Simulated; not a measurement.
Cell and atoms:

```cif
data_structure
_symmetry_space_group_name_H-M 'P -6 m 2'
_symmetry_Int_Tables_number 187
_cell_length_a 2.7999
_cell_length_b 2.7999
_cell_length_c 2.7657
_cell_angle_alpha 90.000
_cell_angle_beta 90.000
_cell_angle_gamma 120.000
_cell_volume 18.78
loop_
_atom_site_label
_atom_site_type_symbol
_atom_site_symmetry_multiplicity
_atom_site_Wyckoff_symbol
_atom_site_fract_x
_atom_site_fract_y
_atom_site_fract_z
_atom_site_occupancy
Ta1 Ta 1 d 0.33333 0.66667 0.50000 1
N1 N 1 a 0.00000 0.00000 0.00000 1
```

### Describe what this structure looks like.

Chemical formula TaN. The symmetry is that of P-6m2 (No. 187), on a primitive hexagonal lattice. Prototype: tungsten carbide (WC) type. The cell has 2 atoms, namely 1 Ta, 1 N. The neighbours of Ta are eight Ta and six N (2.77 to 2.80 Å to Ta, 2.13 Å to N). Each N is bonded to six Ta in a trigonal prismatic arrangement at 2.13 Å. The bonds build a three-dimensional framework.

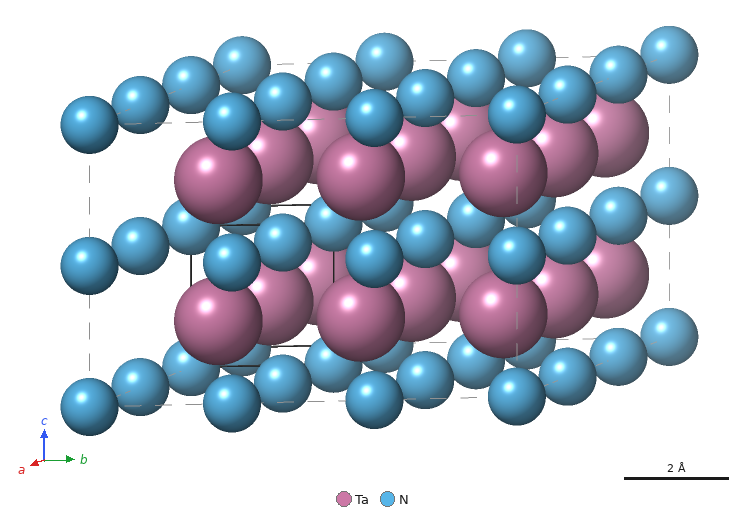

An orthographic spheres-only view of the structure, slightly off an axis. The drawing covers 3×3×2 cells, and the solid lines enclose one conventional unit cell. Colours: tantalum pink, nitrogen blue.

It goes back to a structure as deposited in the Crystallography Open Database. It was relaxed with the program, DFT LDA, scalar-relativistic, plane waves, PAW under a constraint or pressure on the cell, so some stress remains.

At this level of theory the cell isn't at rest (compressed, at 50 GPa), so its distances can differ from those at equilibrium, the more so the softer the solid.

The LDA cell relaxation behind this (2 atoms in its input) took 50 s of wall time on one thread of Intel Xeon 6975P-C (Granite Rapids), with a peak memory of 0.45 GiB. Command: `dft run input.yaml --threads 1 --pin off --max-ram 3072MiB --backend cpu --events-out ev --progress --plain --runs-dir out`. The host was shared, and the program was a development build.
